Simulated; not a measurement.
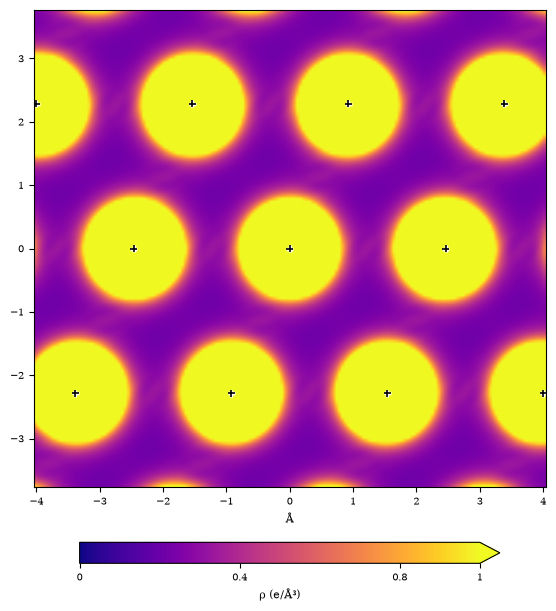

The valence pseudo-density on a plane through atoms (crosses mark nuclei in the plane).

These are results of an electronic-structure code, DFT r2SCAN, scalar-relativistic, plane waves, PAW, not measurements.

Candidates:
A. Cu, a = 2.46 Å, b = 2.46 Å, c = 12.24 Å, α = 90.00°, β = 90.00°, γ = 67.99°. Space group I4/mmm; a cell that goes back to a database of computed crystals (as listed there, or changed since), not necessarily the ambient phase; computed without spin polarisation.
B. HfN, a = 4.89 Å, b = 4.89 Å, c = 4.89 Å, α = 90.00°, β = 90.00°, γ = 90.00°. Space group F-43m; a cell that goes back to a database of computed crystals (as listed there, or changed since), not necessarily the ambient phase; computed without spin polarisation.

Question: Which system is this?

Answer: Candidate A: Cu on the (001) plane of the calculation cell, which holds Cu. Cu–Cu (2.46 Å): ρ is about 0.33 e/Å³ halfway. Cu–Cu (2.75 Å): the density is about 0.23 e/Å³ at the midpoint.

Wall times: r2SCAN cell relaxation (2 atoms), 69 s on one thread; r2SCAN single point (6 atoms), 1.7 min on 2 threads. They ran on Arm Neoverse V2. The times give a sense of scale, and aren't a controlled comparison. The hosts were shared with other jobs. The program was a development build.
